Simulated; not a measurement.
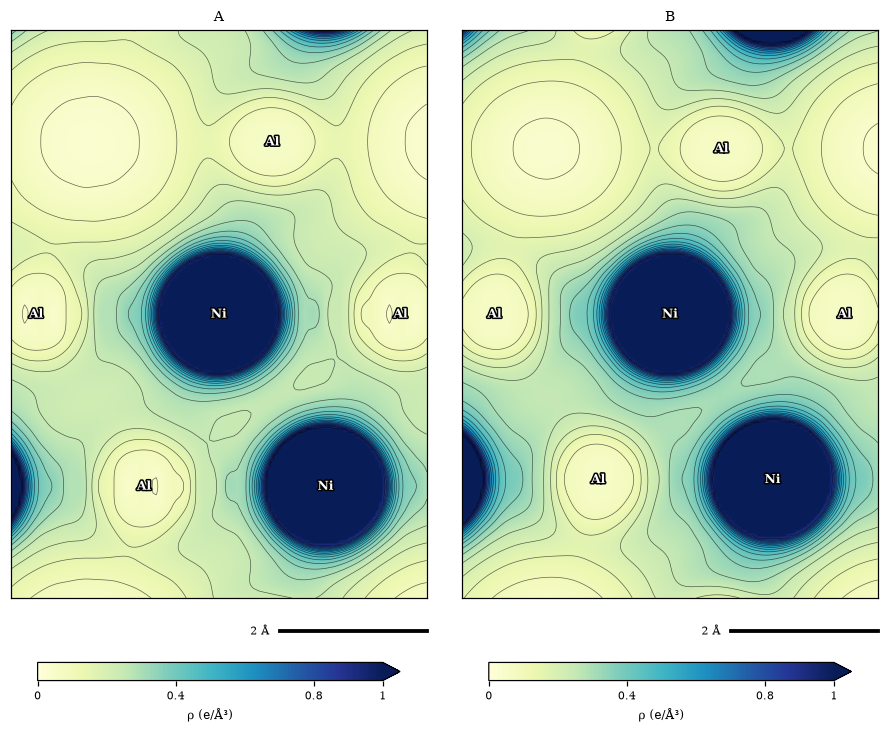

Al3Ni2. The valence pseudo-density of two cells that differ in size, on the (110) plane of each (indices in the axes of the calculation cell), at one length scale and on one colour scale: A has 14.3 Å³ an atom and B 12.7.

The calculation used an electronic-structure code, Kohn-Sham DFT of a periodic cell, PBE, built-in PAW.

In a PAW calculation such maps are meaningful between the atoms, not at the nuclei.

> What changes from the larger cell to the smaller?

From the larger cell to the smaller, the shortest Al–Al contact goes from 2.78 to 2.67 Å, and the density at its midpoint from 0.22 to 0.26 e/Å³; Ni–Ni goes from 2.77 to 2.66 Å, and the density at its midpoint from 0.26 to 0.31 e/Å³; Al–Ni goes from 2.46 to 2.37 Å, and the density at its midpoint from 0.32 to 0.37 e/Å³; the pressure goes from −3.6 to 15 GPa.

Of two timed runs behind this (PBE single point; inputs of 5 atoms), the shorter needed 8 s of wall time and the longer 8.8 s, on 2 threads of Arm Neoverse V2. The hosts were shared with other jobs. The program was a development build.
